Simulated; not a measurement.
# Cr3Ge: what the electrons do

Space group Pm-3n; the calculation finds a residual pressure of about −3 GPa at this fixed cell; computed without spin polarisation. The cell comes from a database of computed structures, not from a measurement.

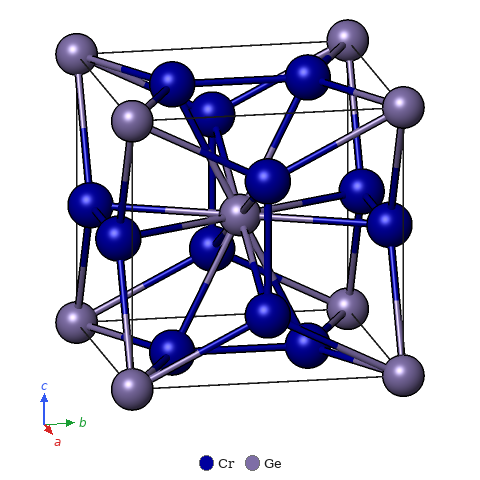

The conventional cell.

The calculation's input:

```
crystal:
  lattice:
    - [4.54939447, 0.0, 0.0]
    - [0.0, 4.54939447, 0.0]
    - [0.0, 0.0, 4.54939447]
  atoms:
    - { symbol: Cr, position: [0.25, 0.0, 0.5] }
    - { symbol: Cr, position: [0.75, 0.0, 0.5] }
    - { symbol: Cr, position: [0.0, 0.5, 0.25] }
    - { symbol: Cr, position: [0.0, 0.5, 0.75] }
    - { symbol: Cr, position: [0.5, 0.75, 0.0] }
    - { symbol: Cr, position: [0.5, 0.25, 0.0] }
    - { symbol: Ge, position: [0.0, 0.0, 0.0] }
    - { symbol: Ge, position: [0.5, 0.5, 0.5] }
basis:
  ecutwfc: 420
  fft_grid_basis: typed
kpoints:
  mp_grid: { grid: [8, 8, 8] }
hamiltonian:
  xc: pbesol
  pseudopotentials: { kind: paw }
scf:
  occupations: { method: gaussian, width: 0.05 }
output:
  forces: true
  stress: true
  eigenvalues: true
  bader: true
  write_density: true
  volumetric_format: npy
  elf: true
```

Launched as:

```sh
dft run input.yaml --threads 2 --pin off --max-ram 4096MiB --backend cpu --events-out ev --progress --plain --runs-dir out
```

The picture shows the conventional cell (a = 4.55 Å, b = 4.55 Å, c = 4.55 Å, α = 90.00°, β = 90.00°, γ = 90.00°).

Computed with DFT PBEsol, scalar-relativistic, plane waves, PAW.

Core electrons are frozen (PAW), so the maps are meaningful between the atoms, not at the nuclei.

### 1. Bonding charge

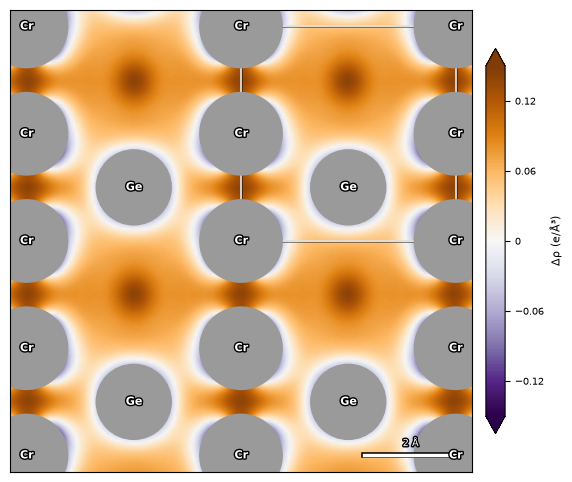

Deformation density (self-consistent density less superposed neutral spherical atoms): a map on the (001) plane of the conventional cell, with grey discs over the atomic cores. Cores are masked to 0.9 Å (Cr) and 0.8 Å (Ge).

Read the map: where is density gained and where lost?

Cr–Cr (2.27 Å): Δρ is +0.14 e/Å³ at the midpoint, where it peaks: a build-up of bond charge.
- Cr–Ge (2.54 Å): Δρ is +0.03 e/Å³ at the midpoint.
- Over the whole cell, outside the masked cores, the largest gain, 0.14 e/Å³, lies 1.1 Å from a chromium nucleus, and the largest loss lies at the edge of the masked core of Cr.
- The rearranged charge, half the integral of |Δρ|, is about 0.35 e an atom.
- Bader charges: Cr +0.25 and Ge −0.75 e. Among metals such charges hang on how the charge between the atoms is shared out.

### 2. States by energy

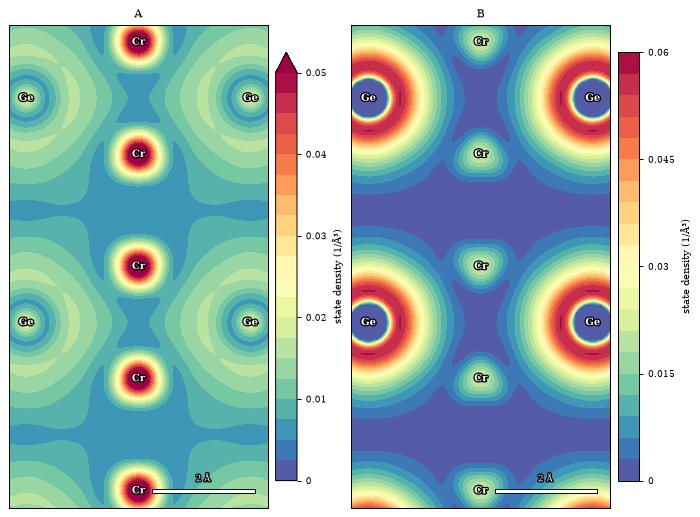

Cr3Ge: densities of the states in two energy windows, on the (100) plane of the conventional cell.

The windows, about the Fermi level, are −11.9 to −9.4 eV and −6.7 to −4.4 eV. Which panel shows which?

Panel A: −6.7 to −4.4 eV, the lower third of the occupied valence band, mainly Ge 4p (40 %), Cr 3d (40 %) and Cr 4s (15 %).
Panel B: −11.9 to −9.4 eV, a separate group of bands, mainly Ge 4s (55 %), Cr 4s (25 %) and Cr 3d (15 %).
The characters are Löwdin shares on a minimal set of atomic orbitals. At the bottom of an sp band the diffuse p orbitals of such a set take a share of s-like charge between the atoms, so the p share there is overstated.

### 3. Change of volume

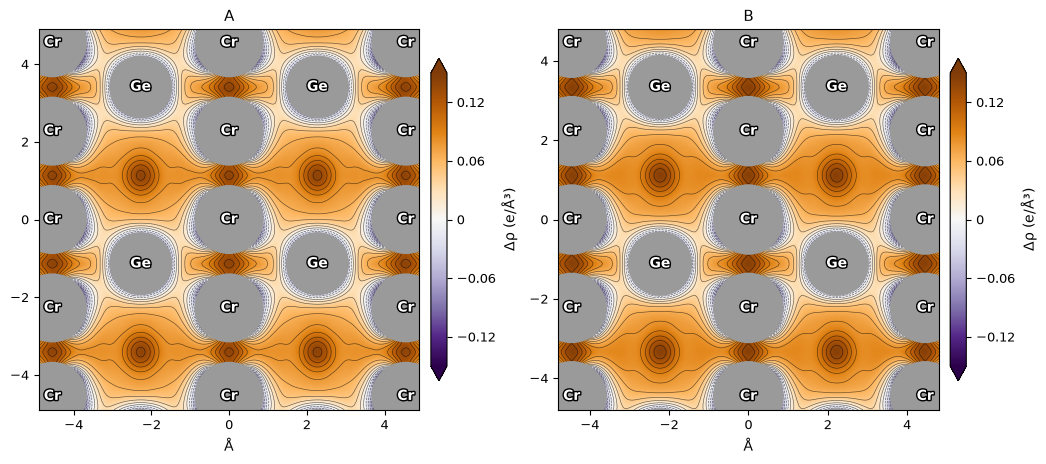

Cr3Ge: deformation density on the (100) plane of the conventional cell at two volumes, with the same fractional coordinates and one colour scale. Grey discs cover the cores. Panel B has 94 % of the volume of panel A.

What changes between the database cell and the scaled one?

From A to B, Cr–Cr goes from 2.27 to 2.23 Å, and Δρ at its midpoint from +0.141 to +0.145 e/Å³.
- From A to B, Cr–Ge goes from 2.54 to 2.49 Å, and Δρ at its midpoint stays at +0.03 e/Å³.
- The pressure is −3 GPa in A and 13 GPa in B.
- The rearranged charge is 0.35 e an atom in A and 0.35 e in B.

### 4. Putting it together

The two pressures give a mean stiffness −ΔP/Δln V of about 272 GPa over this range, with the atoms held at their fractional positions.

Timing: 3 timed runs behind this (inputs of 8 atoms) took 17 to 60 s of wall time each, on 2 threads of Arm Neoverse N1. The hosts were shared with other jobs. The program was a development build.
